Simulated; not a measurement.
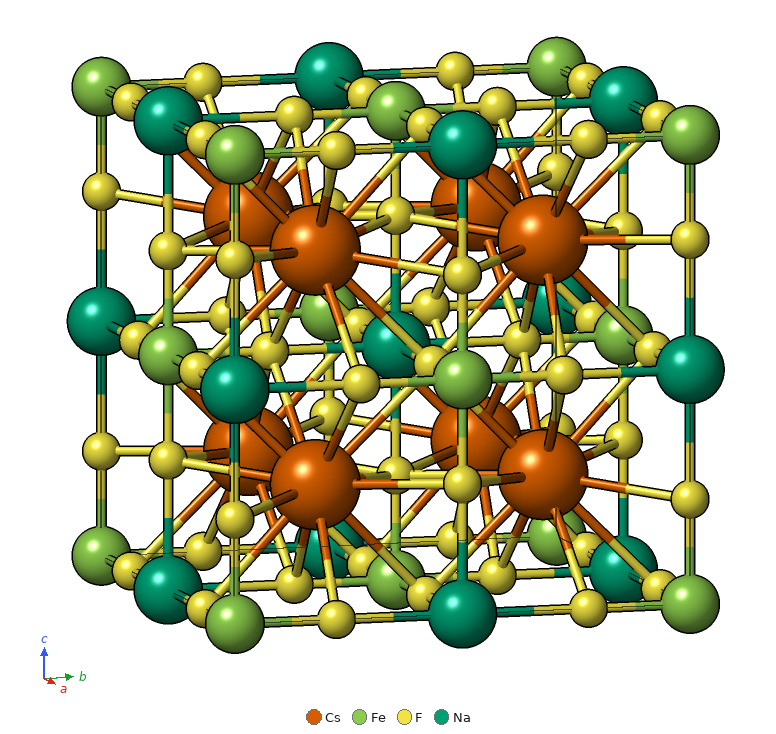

This ball-and-stick model is shown slightly off an axis. Thin lines show the conventional unit cell, with boundary atoms drawn in all their periodic places.

Sticks mark Cs–F up to 3.91 Å, F–Fe up to 2.46 Å, F–Na up to 2.90 Å (cut-off distances).

The composition is Cs2NaFeF6.

> To which structure type does it belong?

Double perovskite (elpasolite, K₂NaAlF₆ type).

> Describe the environment of the Na atoms.

Each Na has six F in an octahedral arrangement.

> How many neighbours does Cs have, and of what kind?

Twelve F.

> How do the bonded atoms link up through the crystal?

With all bonds counted the structure is a three-dimensional framework. Leaving out the bonds to Cs and Na, what remains is separate FeF6 groups.

Provenance: a structure as deposited in the Crystallography Open Database, scaled to 104.8 % of the listed volume; not relaxed. A calculation with the program used it as input.

At this level of theory the cell isn't at rest (force components up to 0.9 eV/Å), so its distances can differ from those at equilibrium, the more so the softer the solid.

Time and hardware: the run behind this (10 atoms in its input) took 81 s of wall time on one thread (processor not recorded). The program was a development build.
